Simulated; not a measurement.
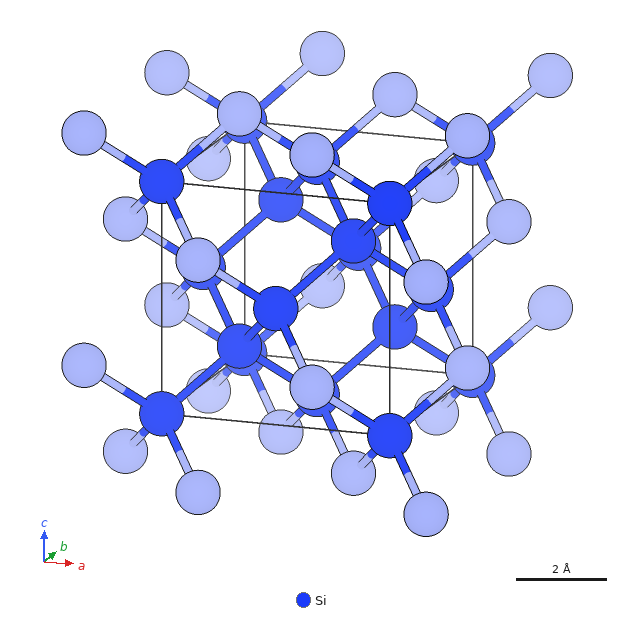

The image is a ball-and-stick drawing of a crystal, viewed slightly off an axis. The frame is the drawn cell (a repeat of the simulation cell); atoms at its boundary are shown with their periodic copies. Atoms of adjacent cells appear where they bond to atoms in the box, in fainter colours.

Si, a = 5.444 Å, b = 5.444 Å, c = 5.404 Å, α = 90.00°, β = 90.00°, γ = 90.00°. Strictly the space group is I4_1/amd (No. 141, within 0.01 Å). It is a distorted form of a face-centred cubic structure, space group Fd-3m (No. 227) within 0.25 Å: diamond. The model was built from a structure listed in the Materials Project. The cell was then strained or its atoms displaced on purpose. It went into a calculation with the program.

This one geometry was computed with an electronic-structure code (DFT, plane waves, PAW) at three levels of theory: r2SCAN, PBE and HSE06. It was relaxed with r2SCAN and then strained.

Question: How does the band gap change with the level of theory?

Answer: PBE: a gap of 0.49 eV, indirect; r2SCAN: a gap of 0.67 eV, indirect; HSE06: a gap of 1.05 eV, indirect.

Question: Collect the results in a table.

Answer:
| level | cutoff (eV) | k-mesh of the run's cell | gap (eV) | pressure (GPa) |
| --- | --- | --- | --- | --- |
| r2SCAN | 500 | 8×8×8 | 0.67 | 0.7 |
| PBE | 420 | 8×8×8 | 0.49 | 2.0 |
| HSE06 | 420 | 6×6×6 | 1.05 | 0.5 |

Gaps are taken on the k-mesh, the band path or extra points of each run.

Wall-clock times with 2 atoms in the input: PBE single point, 1.2 s; r2SCAN single point, 2.3 s; HSE06 single point, 15 s. They ran on 4 threads of Arm Neoverse V2. Launch command: `dft run input.yaml --threads 4 --pin off --max-ram 5529MiB --backend cpu --events-out ev --progress --plain --runs-dir out`. The times give a sense of scale, and aren't a controlled comparison. The hosts were shared, so the times are rough. The program was a development build.
